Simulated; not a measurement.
**Energy of Ta along a strain of the cell**

System: Ta (Fmmm, 1 atom in the cell).
Method: DFT PBEsol, scalar-relativistic, plane waves, PAW, no spin polarisation.

The 8 runs differ only in the geometry, by a strain of the cell at fixed fractional positions. Against run 5, the strain is εxx = −0.02 η, εxy = η and εyy = −0.02 η. The structure derives from an entry of the Crystallography Open Database.

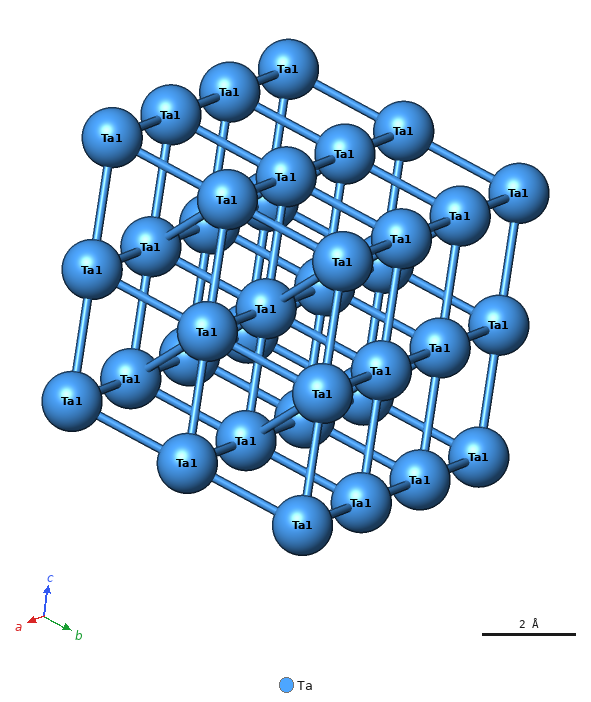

Figure 1. The structure of run 5 (ball-and-stick view of the cell of the calculation, repeated 3 × 2 × 2, seen slightly off an axis; atoms are numbered from 1 in the order of the input). An atom can appear more than once, as a periodic image.

### Input of run 5
```yaml
crystal:
  lattice:
    - [-1.6203185, 1.6203185, 1.65128]
    - [1.6203185, -1.6203185, 1.65128]
    - [1.6822415, 1.6822415, -1.65128]
  atoms:
    - { symbol: Ta, position: [0.0, 0.0, 0.0] }
basis:
  ecutwfc: 420
kpoints:
  mp_grid: { grid: [20, 20, 20] }
hamiltonian:
  xc: pbesol
scf:
  occupations: { method: gaussian, width: 0.15 }
output:
  forces: true
  stress: true
  eigenvalues: true
```

Command:
```bash
dft run input.yaml --threads 1 --pin off --max-ram 2560MiB --backend cpu --events-out ev --progress --plain --runs-dir out
```

Run 2 differs from it as follows:
```diff
-    - [-1.6203185, 1.6203185, 1.65128]
-    - [1.6203185, -1.6203185, 1.65128]
-    - [1.6822415, 1.6822415, -1.65128]
+    - [-1.692562, 1.692562, 1.65128]
+    - [1.692562, -1.692562, 1.65128]
+    - [1.609998, 1.609998, -1.65128]
```

### Results, with one run withheld

```tsv
run	strain parameter η (%)	free energy per atom, from the lowest run given (meV)	pressure (GPa)
1	−6.8774	36.50	−2.73
2	−4.3765	?	?
3	−1.2504	0.00	−3.76
4	−0.6252	1.96	−3.71
5	0.0000	5.17	−3.63
6	1.2504	15.04	−3.36
7	1.8757	21.43	−3.19
8	2.5009	28.59	−2.98
```

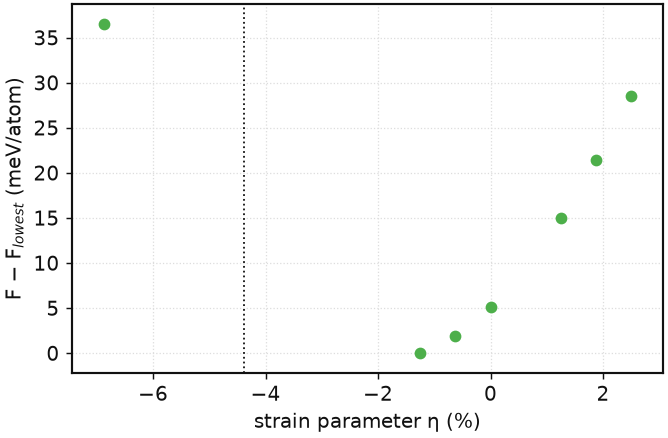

Figure 2. Free energy per atom of the runs given; the dotted line marks run 2.

Estimate the energy of run 2 from the others.

A cubic polynomial in the coordinate, fitted to the 7 runs given, misses them by at most 0.11 meV per atom. With x = η + 0.4466, it reads F = 2.8516 + 4.8245 x + 1.4067 x² − 0.024443 x³ (meV per atom). At run 2 it gives 7.10 meV per atom, and the run itself gives 9.57. The fit has its minimum at η = −2.0910 %. The fit misses that run by 2.47 meV per atom.

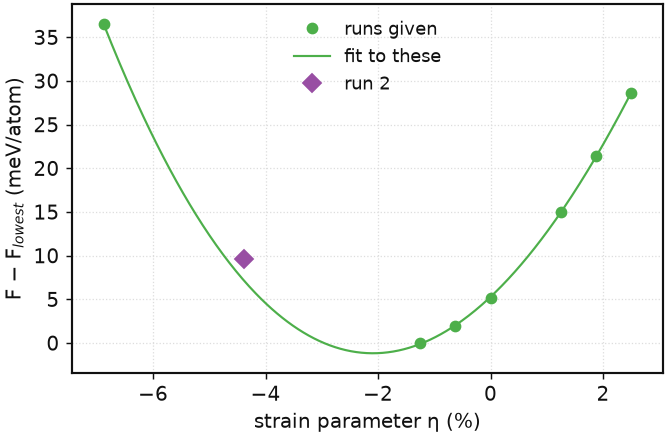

Figure 3. The fit and the withheld run.

### Output, shortened to warnings, some set-up lines, iterations and results (run 2)
```
Basis set: ecut = 420 eV, 353 PW (Γ), exchange–correlation on 40×40×40 points (8 copies of the dense FFT grid, shifted against one another)
Symmetry: 8 space group operations
k-points: 1166 of 8000
Initial density: superposition of atomic densities (neutral atoms: chi_scale 0, normalization atom), corrected by the library's trained network
[...]
SCF iter   1: F=—  HF=-9806.492616 eV  |F-HF|=—  |Δ(HF+E_count)|=         —  Δρ=2.67e-3  dr2=5.23e-4  ethr=1.77e-3  ⟨swp⟩=5.1  Hψ=70225  notcnv=0
SCF iter   2: F=—  HF=-9806.492325 eV  |F-HF|=—  |Δ(HF+E_count)|=   2.90e-4  Δρ=1.18e-3  dr2=7.55e-5  ethr=4.02e-6  ⟨swp⟩=2.4  Hψ=27980  notcnv=0
SCF iter   3: F=—  HF=-9806.492356 eV  |F-HF|=—  |Δ(HF+E_count)|=   3.10e-5  Δρ=2.17e-4  dr2=2.34e-6  ethr=5.81e-7  ⟨swp⟩=1.0  Hψ=12637  notcnv=0
SCF iter   4: F=-9806.492357 eV  HF=-9806.492357 eV  |F-HF|=5.66e-8  |Δ(HF+E_count)|=   1.10e-6  Δρ=2.16e-5  dr2=7.92e-8  ethr=1.80e-8  ⟨swp⟩=2.7  Hψ=19623  notcnv=0
SCF iter   5: F=-9806.492357 eV  HF=-9806.492357 eV  |F-HF|=3.29e-10  |Δ(HF+E_count)|=   3.17e-8  Δρ=5.16e-6  dr2=1.25e-9  ethr=6.09e-10  ⟨swp⟩=2.3  Hψ=18837  notcnv=0
SCF iter   6: F=-9806.492357 eV  HF=-9806.492357 eV  |F-HF|=3.82e-11  |Δ(HF+E_count)|=  1.67e-10  Δρ=1.25e-6  dr2=9.64e-11  ethr=9.65e-12  ⟨swp⟩=2.4  Hψ=40149  notcnv=0
SCF 1 converged in 6 iterations: F = -9806.492357 eV  dr2 = 9.64e-11
SCF converged after 6 iterations
Free energy (F): -9806.492357 eV
Harris-Foulkes:  -9806.492357 eV  (|F-HF|=3.82e-11)
Internal energy: -9806.477164 eV  (E = F + TS)
E sigma→0 (E₀):  -9806.484760 eV
Entropy (-TS):   -0.015194 eV (-15.194 meV/atom)
Fermi energy:    18.478893 eV
--- Per-component energies (eV) ---
  E_band       = -105.073452
  E_kinetic    = 366.064241
  E_local      = -550.447146  (includes V_loc(G=0)·N_el)
  E_nonlocal   = 17.601340
  E_hartree    = 190.316281
  E_xc         = -216.908218
  E_vxc        = -203.714726  (∫ρ·V_xc dr)
  E_paw        = -8272.568786  (= ΣΔE_a)
  E_vpaw       = -115.209986  (= ΣTr[D̂ρ^β])
  E_aug_tail   = 0.000139  (compensation charges beyond the density's cutoff)
  E_ewald      = -1340.748662
  E_core_change = 0.213646  (= ΣΔE_core)
  E_smearing   = -0.015194  (= −TS)
  E_closure    = 0.000000  (closes the sum)
  Σ components = -9806.492357   (vs F -9806.492357, Δ=0.00e0)
--- Forces (eV/Å), atoms counted from 1 ---
  atom   1  Ta     0.00000000    -0.00000000     0.00000000
  max |Σ_I F_I| component: 6.16e-33 eV/Å
--- Stress (GPa, compression-positive) ---
       -3.627546       3.618667      -0.000000
        3.618667      -3.627546      -0.000000
       -0.000000      -0.000000      -3.272160
  P = ⅓ Tr σ = -3.5091 GPa (-35.091 kbar)
```

Notes: Spin–orbit coupling is left out, which matters for Ta.

Time and hardware: 8 timed runs behind this (PBEsol single point) took 21 to 28 s of wall time each (median 26 s), on one thread of Intel Xeon at 2.5 GHz (Skylake/Cascade Lake). The hosts were shared, and the program was a development build.
